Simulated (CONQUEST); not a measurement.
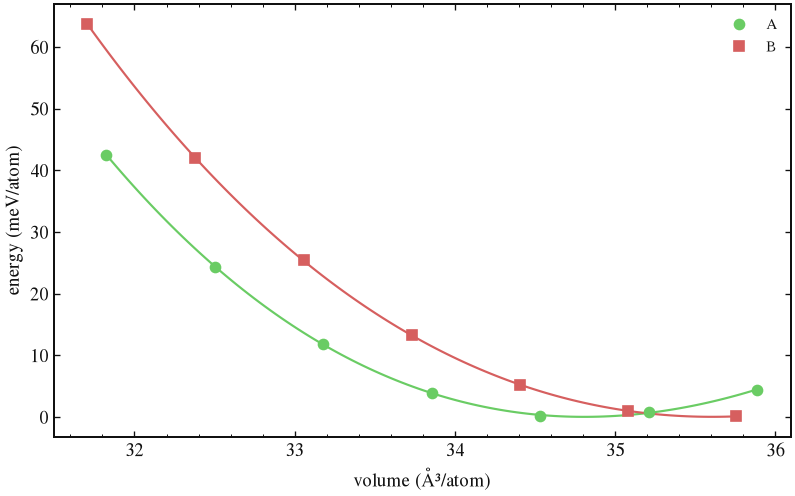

The figure compares two calculations of the energy against volume, each curve from its own zero. The first is for BiTe, space group Fm-3m (No. 225).

The cell holds 4 atoms.

Calculation (CONQUEST 1.3): DFT in numerical atomic orbitals with pseudopotentials, no spin polarisation; energies at scaled volumes of the given cell, shape and fractions fixed, counted from the fit's minimum, third-order Birch-Murnaghan fit. Level: PBE.

k mesh 6×6×4; occupations Fermi–Dirac; smearing width 0.05 eV; potentials PseudoDojo NC PBE; program settings basis DZP, grid points 48,48,64.

In the second, Bi is replaced by Pb on all its sites, which gives TePb in the same structure.

> Which of A and B is the second calculation, and what did the change do?

B. The equilibrium volume rises from 34.81 to 35.60 Å³/atom (+2.3 %) and the bulk modulus falls from 45.1 to 39.0 GPa (−14 %).

For both, limits of the calculation: spin-orbit coupling left out, heavy elements.

V0 and the bulk modulus come from third-order Birch–Murnaghan fits.

Run times: of two timed runs behind this (PBE equation of state), the shorter took 4.9 min of wall time and the longer 5.3 min, on one thread of Intel Xeon 6975P-C (Granite Rapids) or Intel Xeon Platinum 8488C (Sapphire Rapids). The hosts were shared with other jobs.
